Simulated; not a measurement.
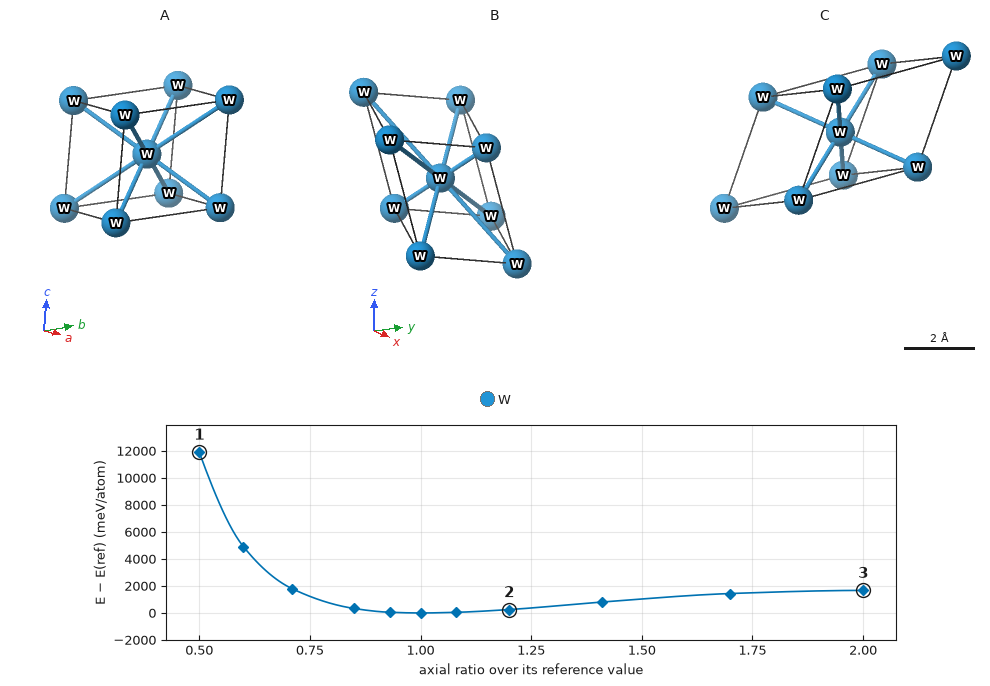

A scan of solid W (Im-3m): the ratio of the cell's length along [111] to its lengths across, counted as 1 for the reference, is changed at fixed volume (a trigonal path), with the atoms kept at their fractional coordinates. x, y and z are the Cartesian axes of the input. The frames are shuffled; the numbered points of the plot belong to them. The picture is a ball-and-stick view of the conventional cell (2 times the calculation's cell), seen slightly off an axis. Lengths and directions refer to the drawn axes.

These are results of an electronic-structure code, DFT r2SCAN, scalar-relativistic, plane waves, PAW, not measurements. Settings: plane-wave cutoff 500 eV; k-point mesh 16 × 16 × 16; occupations gaussian; smearing width 0.15 eV; no spin polarisation. Energies (free energies at the smearing named) are counted from the cell as listed in its source, which wasn't relaxed.

Question: Match the frames to the points.

Answer: Point 1 is frame B (the relative ratio 0.50, 11914 meV/atom); 2 is frame A (the relative ratio 1.20, 253 meV/atom); 3 is frame C (the relative ratio 2.00, 1673 meV/atom). The lowest computed point lies at the relative ratio 1.00 (0 meV/atom). At the ends of the scan the energy is 11914 meV/atom (0.50) and 1673 meV/atom (2.00). The unrelaxed reference is under a pressure of −7.4 GPa. The distortion takes the space group from Im-3m to R-3m, except for Pm-3m at 2.00. At the relative ratio 2.00 the cell of the drawing goes a 3.195 → 3.586 Å, b 3.195 → 3.586 Å, c 3.195 → 3.586 Å, α 90.0° → 60.0°, β 90.0° → 60.0°, γ 90.0° → 60.0°.

Cost: 11 of the runs behind this (r2SCAN single point) took 7 to 25 s of wall time each (median 16 s), on one thread of Intel Xeon at 2.5 GHz (Skylake/Cascade Lake). Launch command: `dft run input.yaml --threads 1 --pin off --max-ram 2560MiB --backend cpu --events-out ev --progress --plain --runs-dir out`. The hosts were shared with other jobs. The program was a development build.
